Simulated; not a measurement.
# Energy of Al along a shift of atoms along one path

System: Al (2 atoms in the cell).
Method: DFT PBEsol, scalar-relativistic, plane waves, PAW, no spin polarisation.

The 8 runs differ only in the geometry, by a shift of atoms along one path in a fixed cell. The shift s is measured from run 5: Al1 moves along the Cartesian direction (0.00, 0.00, 1.00), and Al2 with it in fixed proportion. The structure derives from a Materials Project entry.

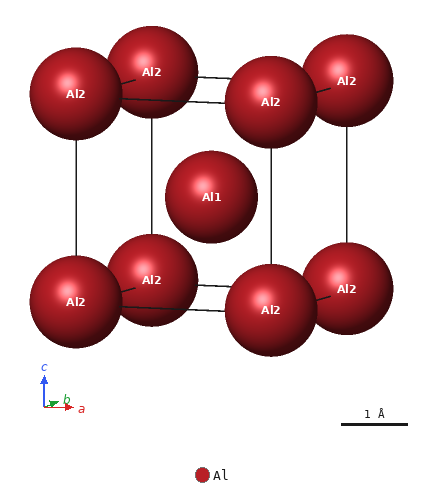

Figure 1. The structure of run 5 (spheres-only view of the cell of the calculation, seen slightly off an axis; atoms are numbered from 1 in the order of the input).

### Input of run 5
```yaml
crystal:
  lattice:
    - [0.0, -3.2128780077, 0.0]
    - [-3.2128780077, 0.0, 0.0]
    - [0.0, 0.0, -3.2128780077]
  atoms:
    - { symbol: Al, position: [0.5, 0.5, 0.485993866] }
    - { symbol: Al, position: [0.0, 0.0, 0.014006134] }
basis:
  ecutwfc: 420
kpoints:
  mp_grid: { grid: [18, 18, 18] }
hamiltonian:
  xc: pbesol
scf:
  occupations: { method: gaussian, width: 0.15 }
output:
  forces: true
  stress: true
  eigenvalues: true
```

Command:
```bash
dft run input.yaml --threads 2 --pin off --max-ram 5120MiB --backend cpu --events-out ev --progress --plain --runs-dir out
```

Lattice vectors (Å) and fractional positions of run 5:
```
   0.000000   -3.212878    0.000000
  -3.212878    0.000000    0.000000
   0.000000    0.000000   -3.212878
Al  0.500000  0.500000  0.485994
Al  0.000000  0.000000  0.014006
```

Run 6 differs from it as follows:
```diff
-    - { symbol: Al, position: [0.5, 0.5, 0.485993866] }
-    - { symbol: Al, position: [0.0, 0.0, 0.014006134] }
+    - { symbol: Al, position: [0.5, 0.5, 0.4766564433] }
+    - { symbol: Al, position: [0.0, 0.0, 0.0233435567] }
```

### Results, with one run withheld

| run | shift s of Al1 (Å) | free energy per atom, from the lowest run given (meV) | pressure (GPa) | force along the path (eV/Å) |
| --- | --- | --- | --- | --- |
| 1 | −0.1650 | 54.86 | 1.63 | 1.846 |
| 2 | −0.1050 | 13.17 | 0.37 | 0.932 |
| 3 | −0.0300 | 0.00 | −0.03 | −0.236 |
| 4 | −0.0150 | 2.65 | 0.05 | −0.470 |
| 5 | 0.0000 | 7.04 | 0.19 | −0.702 |
| 6 | 0.0300 | ? | ? | ? |
| 7 | 0.0450 | 30.58 | 0.90 | −1.390 |
| 8 | 0.0600 | 41.86 | 1.24 | −1.618 |

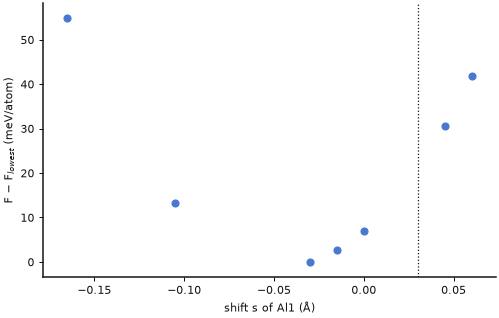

Figure 2. Free energy per atom of the runs given; the dotted line marks run 6.

Fit the runs given and predict run 6.

A cubic polynomial in the coordinate, fitted to the 7 runs given, misses them by at most 0.05 meV per atom. With x = s + 0.0300, it reads F = 0.051072 + 115.52 x + 3874.4 x² + 81.532 x³ (meV per atom). At run 6 it gives 20.95 meV per atom, and the run itself gives 21.02. The slope of the fit gives a force −dF/ds of −1.163 eV/Å along the path (summed over the atoms that move), and the printed forces give −1.161 eV/Å. The fit has its minimum at s = −0.0449 Å.

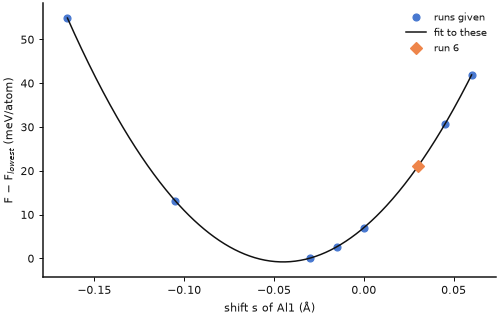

Figure 3. The fit and the withheld run.

### Output, shortened to warnings, some set-up lines, iterations and results (run 6)
```
Basis set: ecut = 420 eV, 619 PW (Γ), exchange–correlation on 48×48×48 points (8 copies of the dense FFT grid, shifted against one another)
Symmetry: 16 space group operations
k-points: 550 of 5832
Initial density: superposition of atomic densities (neutral atoms: chi_scale 0, normalization atom), corrected by the library's trained network
[...]
SCF iter   1: F=—  HF=-1048.862498 eV  |F-HF|=—  |Δ(HF+E_count)|=         —  Δρ=5.76e-4  dr2=8.06e-5  ethr=1.77e-3  ⟨swp⟩=5.1  Hψ=30373  notcnv=0
SCF iter   2: F=—  HF=-1048.862587 eV  |F-HF|=—  |Δ(HF+E_count)|=   8.90e-5  Δρ=3.34e-4  dr2=2.88e-5  ethr=1.34e-6  ⟨swp⟩=1.9  Hψ=9123  notcnv=0
SCF iter   3: F=—  HF=-1048.862577 eV  |F-HF|=—  |Δ(HF+E_count)|=   9.77e-6  Δρ=2.41e-5  dr2=3.12e-7  ethr=4.80e-7  ⟨swp⟩=2.1  Hψ=5417  notcnv=0
SCF iter   4: F=-1048.862577 eV  HF=-1048.862577 eV  |F-HF|=2.22e-8  |Δ(HF+E_count)|=   1.82e-7  Δρ=7.44e-6  dr2=2.85e-8  ethr=5.20e-9  ⟨swp⟩=2.1  Hψ=5268  notcnv=0
SCF iter   5: F=-1048.862577 eV  HF=-1048.862577 eV  |F-HF|=1.77e-11  |Δ(HF+E_count)|=   1.45e-8  Δρ=2.16e-6  dr2=8.32e-10  ethr=4.74e-10  ⟨swp⟩=2.0  Hψ=5178  notcnv=0
SCF iter   6: F=-1048.862577 eV  HF=-1048.862577 eV  |F-HF|=4.32e-12  |Δ(HF+E_count)|=  8.21e-11  Δρ=1.56e-7  dr2=8.66e-12  ethr=1.39e-11  ⟨swp⟩=1.6  Hψ=12811  notcnv=0
SCF 1 converged in 6 iterations: F = -1048.862577 eV  dr2 = 8.66e-12
SCF converged after 6 iterations
Free energy (F): -1048.862577 eV
Harris-Foulkes:  -1048.862577 eV  (|F-HF|=4.32e-12)
Internal energy: -1048.853518 eV  (E = F + TS)
E sigma→0 (E₀):  -1048.858047 eV
Entropy (-TS):   -0.009059 eV (-4.530 meV/atom)
Fermi energy:    7.828341 eV
--- Per-component energies (eV) ---
  E_band       = 20.641092
  E_kinetic    = 45.468182
  E_local      = 19.083815  (includes V_loc(G=0)·N_el)
  E_nonlocal   = 21.154352
  E_hartree    = 0.206221
  E_xc         = -78.753446
  E_vxc        = -58.216031  (∫ρ·V_xc dr)
  E_paw        = -909.439298  (= ΣΔE_a)
  E_vpaw       = -7.261662  (= ΣTr[D̂ρ^β])
  E_aug_tail   = -0.000005  (compensation charges beyond the density's cutoff)
  E_ewald      = -146.611616
  E_core_change = 0.038278  (= ΣΔE_core)
  E_smearing   = -0.009059  (= −TS)
  E_closure    = 0.000000  (closes the sum)
  Σ components = -1048.862577   (vs F -1048.862577, Δ=0.00e0)
--- Forces (eV/Å), atoms counted from 1 ---
  atom   1  Al     0.00000000     0.00000000    -0.58042405
  atom   2  Al     0.00000000     0.00000000     0.58042405
  max |Σ_I F_I| component: 0.00e0 eV/Å
--- Stress (GPa, compression-positive) ---
        0.943536       0.000000       0.000000
        0.000000       0.943536       0.000000
        0.000000       0.000000      -0.061689
  P = ⅓ Tr σ = 0.6085 GPa (6.085 kbar)
```

Run times: 8 timed runs behind this (PBEsol single point; inputs of 2 atoms) took 3.3 to 3.4 s of wall time each (median 3.3 s), on 2 threads of Arm Neoverse V2. The hosts were shared with other jobs. The program was a development build.
